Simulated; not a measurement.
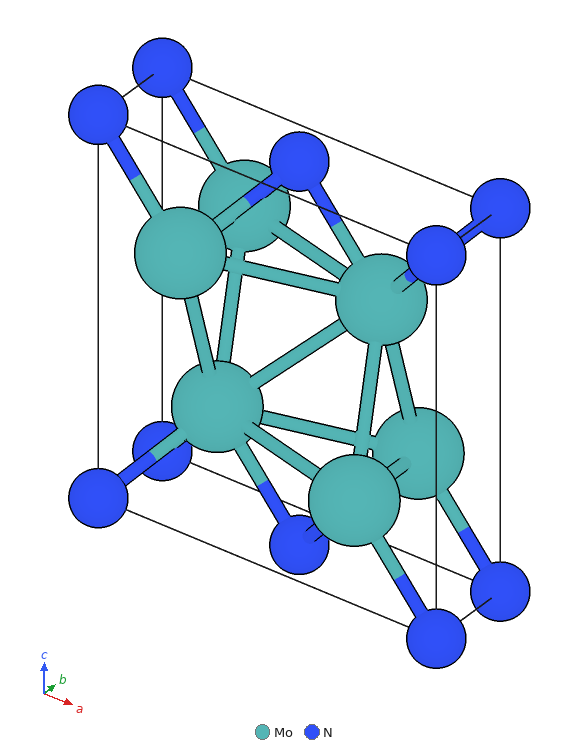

Drawn in the ball-and-stick manner and seen slightly off an axis. The lines enclose the conventional unit cell; boundary atoms appear with their images.

Mo2N, space group C2/m (No. 12), a = 4.99 Å, b = 2.79 Å, c = 5.26 Å, α = 90.00°, β = 108.43°, γ = 90.00°.

The numbers come from DFT r2SCAN, scalar-relativistic, plane waves, PAW, using plane waves up to 500 eV, k-points about 0.15 Å⁻¹ apart, Gaussian smearing of 0.15 eV, no spin polarisation.

> How large a gap does the method give, if there is one?

No gap: in this calculation bands cross the Fermi level.

> What is the computed pressure?

The computed pressure is 10.8 GPa (compressed: it would expand). The stress isn't hydrostatic: its largest component is 16.8 GPa in size.

The model was built from a structure listed in the Materials Project. The cell was then strained or its atoms displaced on purpose. An electronic-structure calculation with the program was run on it.

At this level of theory the run's own cell isn't at rest (compressed, at 11 GPa), so its distances can differ from those at equilibrium, the more so the softer the solid.

The r2SCAN single point behind this (3 atoms in its input) took 96 s of wall time on one thread of Intel Xeon Platinum 8488C (Sapphire Rapids), with a peak memory of 1.4 GiB. Command: `dft run input.yaml --threads 1 --pin off --max-ram 2560MiB --backend cpu --events-out ev --progress --plain --runs-dir out`. The host was shared with other jobs. The program was a development build.
